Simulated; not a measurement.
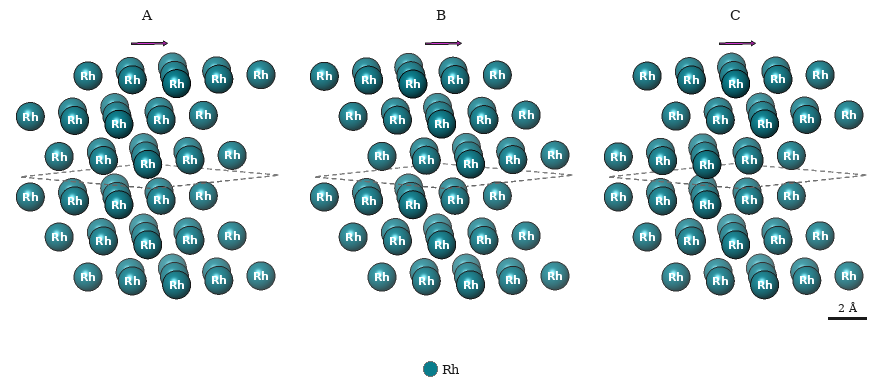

A crystal of Rh (Fm-3m): the crystal above a cut along the (1 1 1) plane of the conventional cell (between a plane of Rh below and one of Rh above, 2.18 Å apart) is slid rigidly by fractions of an in-plane lattice vector 4.63 Å long (a generalised stacking fault). One cut stands in each cell, which starts 13.1 Å high; nothing is relaxed, and the dashed outline marks the cut, the arrow on top the direction of slip. A spheres-only model of the layers on both sides of the cut, seen from the side, nearly along the cut plane.

Computed with DFT PBEsol, scalar-relativistic, plane waves, PAW. (plane-wave cutoff 420 eV; k-point mesh 25 × 25 × 5; occupations gaussian; smearing width 0.15 eV; no spin polarisation). Energies (free energies at the smearing named) are counted from the relaxed crystal.

Order these geometries by energy, lowest first.

Lowest first: B (the slip 0.00, 0 mJ/m²), A (the slip 0.667, 227 mJ/m²), C (the slip 0.333, 2324 mJ/m²). Over the whole scan: the curve starts and ends at zero, since a full lattice vector restores the crystal. Its highest computed point is 2324 mJ/m² at slip 0.333. The points are too sparse to place its extrema closely. Relaxation across the fault would lower the values.

Run times: 9 of the runs behind this (PBEsol single point; inputs of 6 atoms) needed 20 to 54 s of wall time each (median 41 s), on 2 threads of Intel Xeon 6975P-C (Granite Rapids). Launch command: `dft run input.yaml --threads 2 --pin off --max-ram 5120MiB --backend cpu --events-out ev --progress --plain --runs-dir out`. The hosts were shared with other jobs. The program was a development build.
